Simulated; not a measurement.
**Energy of Sr along an even scaling of the cell**

System: Sr (3 atoms in the cell).
Method: Kohn-Sham DFT of a periodic cell, PBE, built-in PAW, no spin polarisation.

The 5 runs differ only in the geometry, by an even scaling of the cell at fixed fractional positions. The structure derives from a Materials Project entry.

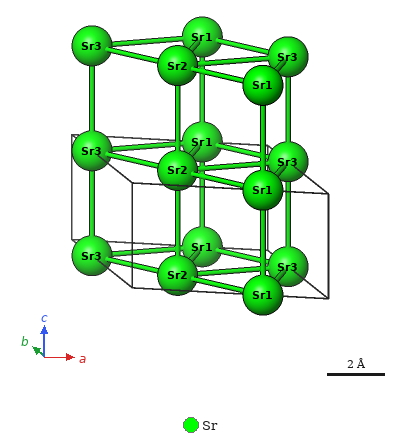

Figure 1. The structure of run 3 (ball-and-stick view of the cell of the calculation, repeated 1 × 1 × 2, seen slightly off an axis; atoms are numbered from 1 in the order of the input).

**Input of run 3**
```yaml
crystal:
  lattice:
    - [7.1127482187, 0.0, 0.0]
    - [-3.5563741093, 6.159820648, 0.0]
    - [0.0, 0.0, 3.8419090542]
  atoms:
    - { symbol: Sr, position: [0.66578329, 0.0, 0.0] }
    - { symbol: Sr, position: [0.33421671, 0.33421671, 0.0] }
    - { symbol: Sr, position: [0.0, 0.66578329, 0.0] }
hamiltonian:
  xc: pbe
  pseudopotentials: { kind: paw }
kpoints:
  mp_grid: { grid: [5, 5, 7] }
scf:
  occupations: { method: fermi_dirac, width: 0.05 }
output:
  forces: true
  stress: true
  eigenvalues: true
```

Command:
```bash
dft run input.yaml --threads 2 --pin off --max-ram 5120MiB --backend cpu --events-out ev --progress --plain --runs-dir out
```

Lattice vectors (Å) and fractional positions of run 3:
```
   7.112748    0.000000    0.000000
  -3.556374    6.159821    0.000000
   0.000000    0.000000    3.841909
Sr  0.665783  0.000000  0.000000
Sr  0.334217  0.334217  0.000000
Sr  0.000000  0.665783  0.000000
```

Run 4 differs from it as follows:
```diff
-    - [7.1127482187, 0.0, 0.0]
-    - [-3.5563741093, 6.159820648, 0.0]
-    - [0.0, 0.0, 3.8419090542]
+    - [7.1589361896, 0.0, 0.0]
+    - [-3.5794680947, 6.1998206042, 0.0]
+    - [0.0, 0.0, 3.8668572147]
```

**Results, with one run withheld**

```csv
run,volume per atom (Å³),"free energy per atom, from the lowest run given (meV)",pressure (GPa)
1,53.908,0.56,0.17
2,55.009,0.00,0.00
3,56.109,0.52,−0.15
4,57.209,?,?
5,58.309,4.43,−0.41
```

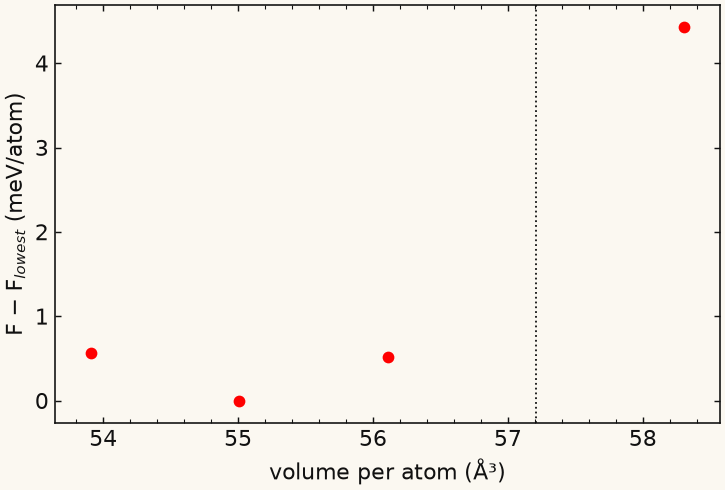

Figure 2. Free energy per atom of the runs given; the dotted line marks run 4.

Fit the runs given and predict run 4.

A quadratic polynomial in V^(−2/3) (the Birch–Murnaghan form), fitted to the 4 runs given, misses them by under 0.01 meV per atom. With x = V^(−2/3) − 0.06849 Å⁻², it reads F = 0.26447 − 826.39 x + 6.3929e+05 x² (meV per atom). At run 4 it gives 2.03 meV per atom, and the run itself gives 2.03. The slope of the fit gives a pressure −dF/dV of −0.29 GPa there, and the run prints −0.29 GPa. The fit has its minimum at 55.010 Å³ per atom, where V d²F/dV² gives 7.91 GPa. Cell shape and fractional positions are held, so this is the stiffness under even scaling; the relaxed bulk modulus wasn't computed.

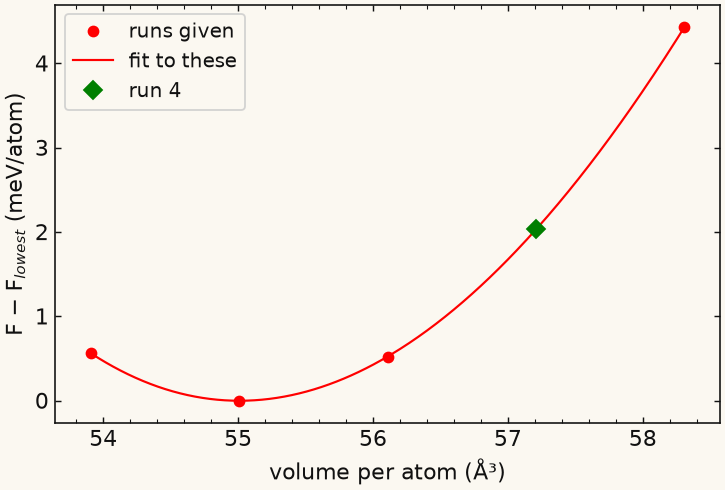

Figure 3. The fit and the withheld run.

**Output, shortened to warnings, some set-up lines, iterations and results (run 4)**
```
Basis set: ecut = 420 eV, 3403 PW (Γ), exchange–correlation on 96×96×54 points (8 copies of the dense FFT grid, shifted against one another)
Symmetry: 12 space group operations
k-points: 20 of 175 (time reversal used)
Initial density: superposition of atomic densities (neutral atoms: chi_scale 0, normalization atom), corrected by the library's trained network
[...]
SCF iter   1: F=—  HF=-10631.987903 eV  |F-HF|=—  |Δ(HF+E_count)|=         —  Δρ=1.16e-3  dr2=3.29e-3  ethr=1.77e-3  ⟨swp⟩=10.1  Hψ=5162  notcnv=0
SCF iter   2: F=—  HF=-10631.989791 eV  |F-HF|=—  |Δ(HF+E_count)|=   1.89e-3  Δρ=7.69e-4  dr2=1.71e-3  ethr=1.10e-5  ⟨swp⟩=3.1  Hψ=1056  notcnv=0  defer=2
SCF iter   3: F=—  HF=-10631.990139 eV  |F-HF|=—  |Δ(HF+E_count)|=   3.48e-4  Δρ=2.33e-4  dr2=1.18e-4  ethr=5.71e-6  ⟨swp⟩=1.3  Hψ=458  notcnv=0  defer=2
SCF iter   4: F=—  HF=-10631.990136 eV  |F-HF|=—  |Δ(HF+E_count)|=   2.50e-6  Δρ=1.32e-4  dr2=2.57e-5  ethr=3.94e-7  ⟨swp⟩=1.3  Hψ=460  notcnv=0  defer=2
SCF iter   5: F=—  HF=-10631.990117 eV  |F-HF|=—  |Δ(HF+E_count)|=   1.97e-5  Δρ=2.38e-5  dr2=4.79e-7  ethr=8.58e-8  ⟨swp⟩=2.4  Hψ=599  notcnv=0  defer=2
SCF iter   6: F=-10631.990117 eV  HF=-10631.990117 eV  |F-HF|=5.39e-9  |Δ(HF+E_count)|=   1.99e-7  Δρ=4.56e-6  dr2=4.01e-8  ethr=3.33e-10  ⟨swp⟩=9.6  Hψ=2644  notcnv=0
SCF 1 converged in 6 iterations: F = -10631.990117 eV  dr2 = 4.01e-8
SCF converged after 6 iterations
Free energy (F): -10631.990117 eV
Harris-Foulkes:  -10631.990117 eV  (|F-HF|=5.39e-9)
Internal energy: -10631.945938 eV  (E = F + TS)
E sigma→0 (E₀):  -10631.968028 eV
Entropy (-TS):   -0.044178 eV (-14.726 meV/atom)
Fermi energy:    4.727842 eV
--- Per-component energies (eV) ---
  E_band       = -422.187822
  E_kinetic    = 724.042651
  E_local      = -2371.172058  (includes V_loc(G=0)·N_el)
  E_nonlocal   = 608.089784
  E_hartree    = 608.103031
  E_xc         = -513.365811
  E_vxc        = -477.340330  (∫ρ·V_xc dr)
  E_paw        = -8084.087724  (= ΣΔE_a)
  E_vpaw       = -122.017471  (= ΣTr[D̂ρ^β])
  E_aug_tail   = -0.000003  (compensation charges beyond the density's cutoff)
  E_ewald      = -1603.555809
  E_smearing   = -0.044178  (= −TS)
  E_closure    = 0.000000  (closes the sum)
  Σ components = -10631.990117   (vs F -10631.990117, Δ=0.00e0)
--- Forces (eV/Å), atoms counted from 1 ---
  atom   1  Sr     0.01311205    -0.00000000    -0.00000000
  atom   2  Sr    -0.00655602    -0.01135537     0.00000000
  atom   3  Sr    -0.00655602     0.01135537    -0.00000000
  max |Σ_I F_I| component: 1.73e-18 eV/Å
--- Stress (GPa, compression-positive) ---
       -0.254943       0.000000       0.000000
        0.000000      -0.254943       0.000000
        0.000000       0.000000      -0.348711
  P = ⅓ Tr σ = -0.2862 GPa (-2.862 kbar)
```

Run times: 5 timed runs behind this (PBE single point; inputs of 3 atoms) needed 4.2 to 4.8 s of wall time each (median 4.3 s), on 2 threads of Arm Neoverse V1. The hosts were shared, and the program was a development build.
